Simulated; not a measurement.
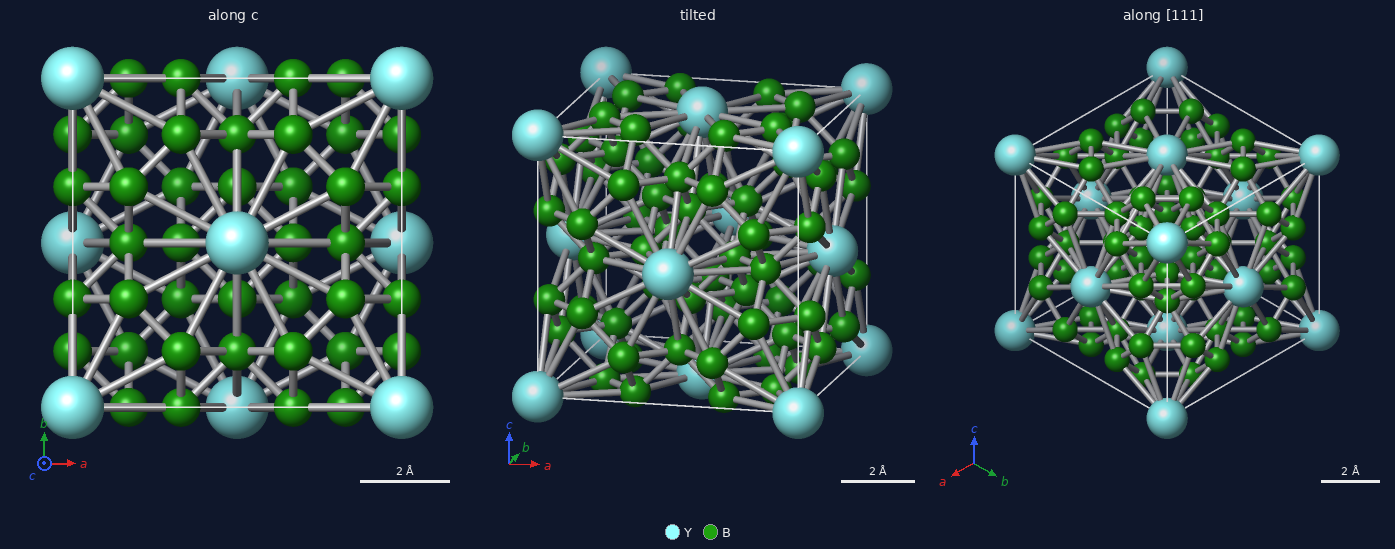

View along the c axis, slightly off an axis and along [111], drawn as a ball-and-stick model. One conventional unit cell is framed, with atoms on its boundary repeated.

Bonding distances used: B–B up to 1.95 Å, B–Y up to 3.47 Å (cut-off distances).

The composition is YB12.

What lies around B?

Each B has five B and two Y (about 1.7 to 1.8 Å to B, 2.8 Å to Y).

What extended units do the bonds make?

The bonds build a three-dimensional framework.

Provenance: a structure as deposited in the Crystallography Open Database, scaled to 97.4 % of the listed volume; not relaxed. The program was used for an electronic-structure calculation on it.

At this level of theory the cell isn't at rest (compressed, at 5 GPa), so its distances can differ from those at equilibrium, the more so the softer the solid.

Cost: the run behind this (13 atoms in its input) took 75 s of wall time on one thread (processor not recorded). The program was a development build.
